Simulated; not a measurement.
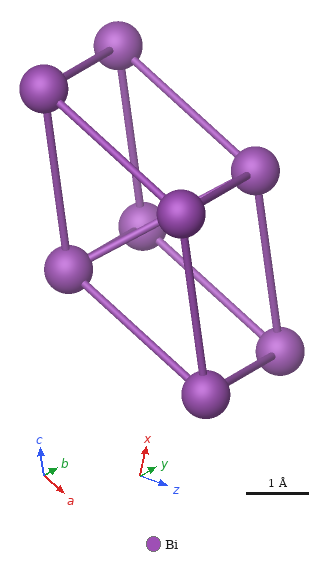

Solid Bi (Im-3m): the ratio of the cell's length along z to its lengths across, counted as 1 for the reference, is changed at fixed volume (a tetragonal or Bain path), with the atoms kept at their fractional coordinates. x, y and z are the Cartesian axes of the input. The picture shows the reference cell. The picture is a ball-and-stick view of the cell of the calculation, seen slightly off an axis.

These are results of DFT PBE+D3(BJ), scalar-relativistic, plane waves, PAW, not measurements. (plane-wave cutoff 420 eV; k-point mesh 18 × 18 × 18; occupations gaussian; smearing width 0.15 eV; no spin polarisation). Energies (free energies at the smearing named) are counted from the cell as listed in its source, which wasn't relaxed.

```
CELL_PARAMETERS angstrom
-1.98143 1.98143 1.98143
1.98143 -1.98143 1.98143
1.98143 1.98143 -1.98143
ATOMIC_POSITIONS crystal
Bi 0.00000 0.00000 0.00000
```

### Give the energy at each point (the relative ratio: 0.707, 0.780, 0.850, 1.000, 1.200, 1.414).

| axial ratio over its reference value | energy change (meV/atom) |
| --- | --- |
| 0.707 | 92.5 |
| 0.780 | 23.9 |
| 0.850 | 10.6 |
| 1.000 | 0.0 |
| 1.200 | 27.1 |
| 1.414 | 53.2 |

Of the computed points the lowest is at the relative ratio 1.00, 0.0 meV/atom. The end points stand at 92.5 meV/atom (0.707) and 53.2 meV/atom (1.414). The unrelaxed reference is under a pressure of −1.7 GPa. The distortion takes the space group from Im-3m to I4/mmm. At the relative ratio 1.414 the cell of the drawing goes a 3.432 → 3.530 Å, b 3.432 → 3.530 Å, c 3.432 → 3.530 Å, α 109.5° → 120.0°, β 109.5° → 120.0°, γ 109.5° → 90.0°.

Time and hardware: 6 of the runs behind this (PBE+D3(BJ) single point) needed 1.9 to 4.7 s of wall time each (median 4.5 s), on one thread (processor not recorded). The program was a development build.
